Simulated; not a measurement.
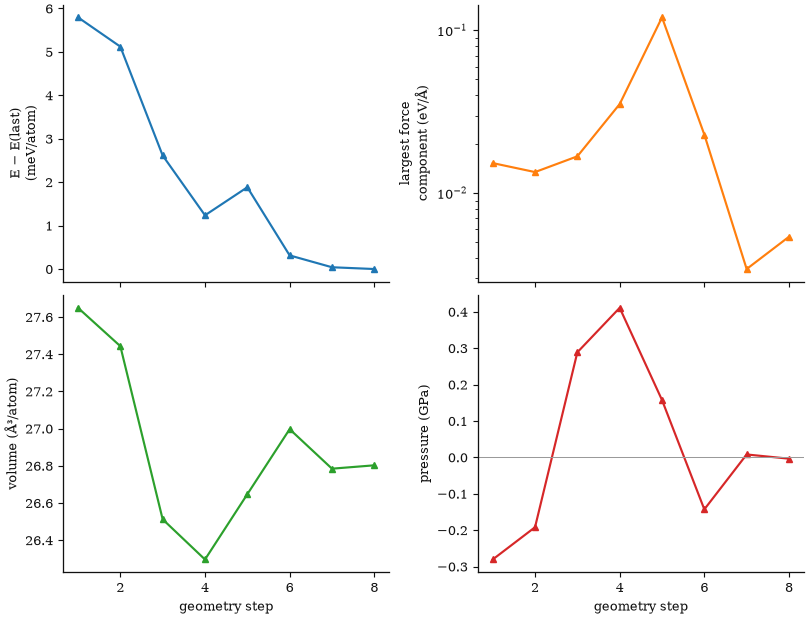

History of a geometry optimisation. The run: Hg (P-1, 3 atoms in the cell), by the program, DFT r2SCAN, scalar-relativistic, plane waves, PAW; cutoff 500 eV, 16×16×6 k-mesh, Gaussian smearing of 0.1 eV. Atoms and cell relax. A closing SCF on a freshly chosen basis isn't drawn.

The optimisation met its thresholds at geometry 8, counting the start as the first. The energy fell by about 5.8 meV/atom from the first step to the last. Step 5 went uphill and was rejected by the line search. The largest force component goes from about 0.015 eV/Å at the start to 5 × 10⁻³ eV/Å at the end, with a peak of 0.12 eV/Å at step 5. The volume shrinks from 27.6 to 26.8 Å³ per atom (−3 %), overshooting to 26.3 at step 4, as the pressure goes from −0.28 GPa to about 0 GPa.

The r2SCAN cell relaxation behind this (3 atoms in its input) took 12 min of wall time on 4 threads (processor not recorded). The program was a development build.
